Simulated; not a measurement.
A series of calculations on PbF$_{2}$

### Vibrations

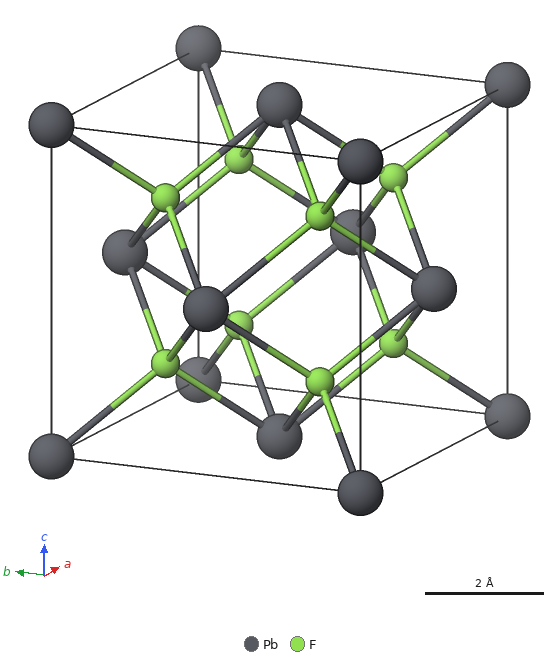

Phonons of solid PbF₂ relaxed at 5 GPa, at the zone centre. A ball-and-stick model of the conventional cell (4 times the calculation's cell), seen from a free direction. Lengths and directions refer to the drawn axes.

Theory: DFT PBE+D3(BJ), scalar-relativistic, plane waves, PAW. Set-up: plane-wave cutoff 420 eV; k-point mesh 8 × 8 × 8; occupations fixed; target pressure 5 GPa; no spin polarisation.

Frequencies are those without the non-analytic (LO–TO) term.

Which optical modes does it have, at what frequencies, and is it stable there?

The calculation's cell holds 3 atoms, so there are 6 optical modes, in 2 levels. The optical modes span T₁u + T₂g. No level is unstable.

| level | symmetry | frequency (cm⁻¹) | activity |
| --- | --- | --- | --- |
| 1 | T₁u | 141 | infrared-active |
| 2 | T₂g | 271 | Raman-active |

The displacement patterns (one member of each degenerate set):

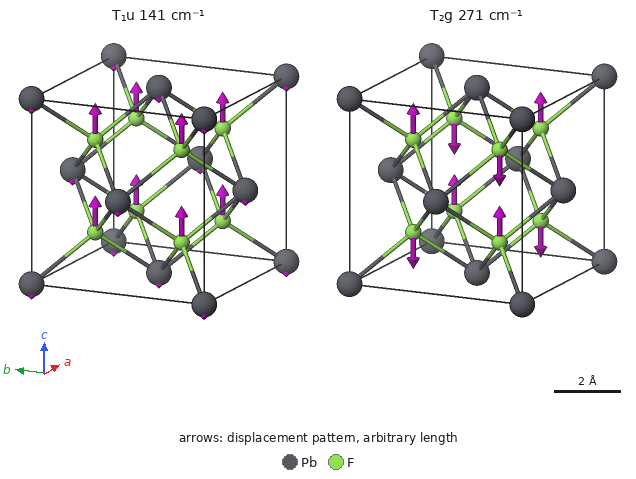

### Softest mode

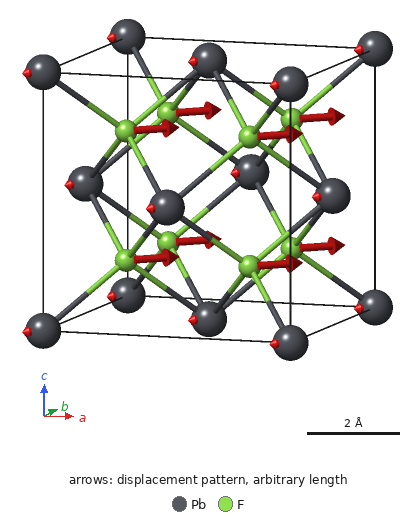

The lowest optical mode of solid PbF$_{2}$ relaxed at 11 GPa, space group Fm-3m (No. 225), at the zone centre. Displacements are drawn as red arrows; their common scale and sign are arbitrary. A ball-and-stick model of the conventional cell (4 times the calculation's cell), seen slightly off an axis. Lengths and directions refer to the drawn axes.

All numbers below come from DFT PBE+D3(BJ), scalar-relativistic, plane waves, PAW. (plane-wave cutoff 420 eV; k-point mesh 8 × 8 × 8; occupations fixed; target pressure 11 GPa; no spin polarisation)

Frequencies are those without the non-analytic (LO–TO) term.

> Is the structure stable against all modes at this point?

Yes: this softest mode has a real frequency, and so have all others here. That speaks for this wave vector alone: the rest of the zone isn't judged here. This is the T₁u mode (triply degenerate; one member of the set is drawn) at 171 cm⁻¹, the lowest optical level, infrared-active by symmetry. The F sublattice moves against the Pb sublattice, along [1 1 0]; it stretches short F–Pb bonds (2.48 Å); the kinetic energy is shared as F 85 %, Pb 15 %. Its infrared intensity is 23 (D/Å)²/amu for the set. The value is the transverse one; the longitudinal partner lies at 363 cm⁻¹.

### Softest mode

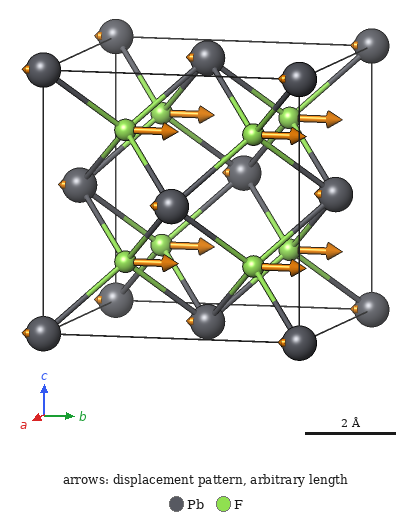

The lowest optical mode of crystalline PbF₂ at 0.98 times its rest volume, space group Fm-3m (No. 225), at the zone centre. The orange arrows give the relative displacements of the atoms. Style: ball-and-stick. Shown: the conventional cell (4 times the calculation's cell), slightly off an axis. Lengths and directions refer to the drawn axes.

Computed with DFT PBE+D3(BJ), scalar-relativistic, plane waves, PAW. (plane-wave cutoff 420 eV; k-point mesh 8 × 8 × 8; occupations fixed; no spin polarisation)

Frequencies are those without the non-analytic (LO–TO) term.

> Is the structure stable against all modes at this point?

Yes: this softest mode has a real frequency, and so have all others here. That speaks for this wave vector alone: the rest of the zone isn't judged here. This is the T₁u mode (triply degenerate; one member of the set is drawn) at 3.53 THz, the lowest optical level, infrared-active by symmetry. The F sublattice moves against the Pb sublattice, along b; the kinetic energy is shared as F 85 %, Pb 15 %. Its infrared intensity is 22 (D/Å)²/amu for the set. The value is the transverse one; the longitudinal partner lies at 323 cm⁻¹.

Timing: 3 timed runs behind this (PBE+D3(BJ) phonon) took 81 to 86 s of wall time each, on one thread of Arm Neoverse N1. Launch command: `dft run input.yaml --threads 1 --pin off --max-ram 1228MiB --backend cpu --events-out ev --progress --plain --runs-dir out`. The hosts were shared with other jobs. The program was a development build.
